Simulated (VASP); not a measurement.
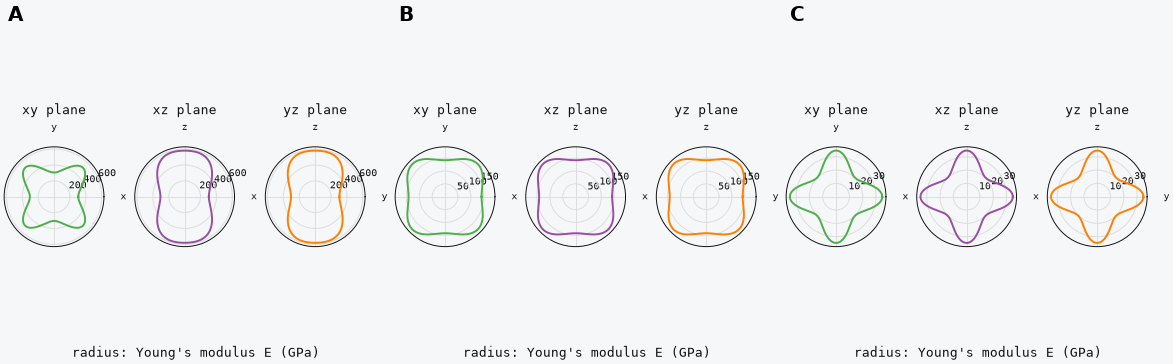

Each panel shows the Young's modulus as a function of direction in the xy, xz and yz planes for one of these solids: KCl, Fm-3m (No. 225), 32.6 Å³/atom; SiO₂, P4_2/mnm (No. 136), 8.0 Å³/atom; Ta, Im-3m (No. 229), 18.3 Å³/atom.

Calculation (VASP 6.6.1): plane-wave DFT, no spin polarisation; elastic constants in Voigt order on the axes of the given cell. Level: PBE.

> Which panel belongs to which solid?

A is SiO₂ (E along x, y, z: 305, 305, 580 GPa); B is Ta (E along x, y, z: 142, 142, 142 GPa); C is KCl (E along x, y, z: 34.7, 34.7, 34.7 GPa).

Cost: 3 timed runs behind this took 15 to 18 min of wall time each, on 1 to 2 MPI ranks of various AMD EPYC and Intel Xeon processors. The hosts were shared with other jobs.
